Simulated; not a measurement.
Consider TiAl2.

```yaml
crystal:
  lattice:
    - [3.96865, 0.00000, 0.00000]
    - [0.00000, 3.96865, 0.00000]
    - [0.00000, 0.00000, 24.30836]
  atoms:
    - { symbol: Ti, position: [0.00000, 0.50000, 0.17212] }
    - { symbol: Ti, position: [0.50000, 0.00000, 0.67212] }
    - { symbol: Ti, position: [0.50000, 0.50000, 0.42212] }
    - { symbol: Ti, position: [0.00000, 0.00000, 0.92212] }
    - { symbol: Ti, position: [0.00000, 0.50000, 0.32788] }
    - { symbol: Ti, position: [0.50000, 0.00000, 0.82788] }
    - { symbol: Ti, position: [0.00000, 0.00000, 0.07788] }
    - { symbol: Ti, position: [0.50000, 0.50000, 0.57788] }
    - { symbol: Al, position: [0.00000, 0.00000, 0.41351] }
    - { symbol: Al, position: [0.50000, 0.50000, 0.91351] }
    - { symbol: Al, position: [0.00000, 0.00000, 0.25012] }
    - { symbol: Al, position: [0.50000, 0.50000, 0.75012] }
    - { symbol: Al, position: [0.50000, 0.50000, 0.24988] }
    - { symbol: Al, position: [0.00000, 0.00000, 0.74988] }
    - { symbol: Al, position: [0.50000, 0.00000, 0.33649] }
    - { symbol: Al, position: [0.00000, 0.50000, 0.83649] }
    - { symbol: Al, position: [0.50000, 0.00000, 0.16351] }
    - { symbol: Al, position: [0.00000, 0.50000, 0.66351] }
    - { symbol: Al, position: [0.50000, 0.00000, 0.49988] }
    - { symbol: Al, position: [0.00000, 0.50000, 0.99988] }
    - { symbol: Al, position: [0.50000, 0.00000, 0.00012] }
    - { symbol: Al, position: [0.00000, 0.50000, 0.50012] }
    - { symbol: Al, position: [0.50000, 0.50000, 0.08649] }
    - { symbol: Al, position: [0.00000, 0.00000, 0.58649] }
```

Space group I4₁/amd; a cell that goes back to a database of computed crystals (as listed there, or changed since), not necessarily the ambient phase; computed without spin polarisation.

All numbers below come from DFT PBE, scalar-relativistic, plane waves, PAW.

> Predict the valence pseudo-density and electron localisation function between the atoms.

Al–Al (2.73 Å): ρ is about 0.24 e/Å³ halfway; the ELF peaks at about 0.70 between the atoms.
Ti–Al (2.74 Å): ρ at the midpoint is about 0.22 e/Å³; the ELF is about 0.30 at the midpoint.
Ti–Ti (3.03 Å): ρ is about 0.19 e/Å³ halfway; the ELF is about 0.35 at the midpoint.
Ti–Al (2.88 Å): the density is about 0.2 e/Å³ at the midpoint; the ELF is about 0.40 at the midpoint.

> Metal or insulator at this level of theory?

It is metallic or semimetallic at this level of theory: no gap opens.

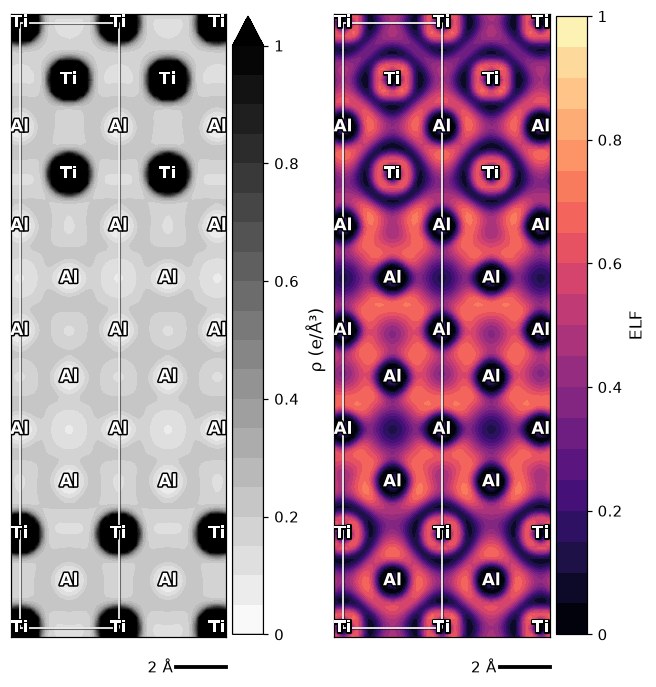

Computed valence pseudo-density and electron localisation function on the (100) plane of the conventional cell, in this order. 

In a PAW calculation such maps are meaningful between the atoms, not at the nuclei.

A run of the PBE cell relaxation behind this (12 atoms in its input) took 3.1 min of wall time on 2 threads of Intel Xeon Platinum 8375C (Ice Lake), with a peak memory of 1.3 GiB. Command: `dft run input.yaml --threads 2 --pin off --max-ram 5120MiB --backend cpu --events-out ev --progress --plain --runs-dir out`. The host was shared, so the time is rough. The program was a development build.
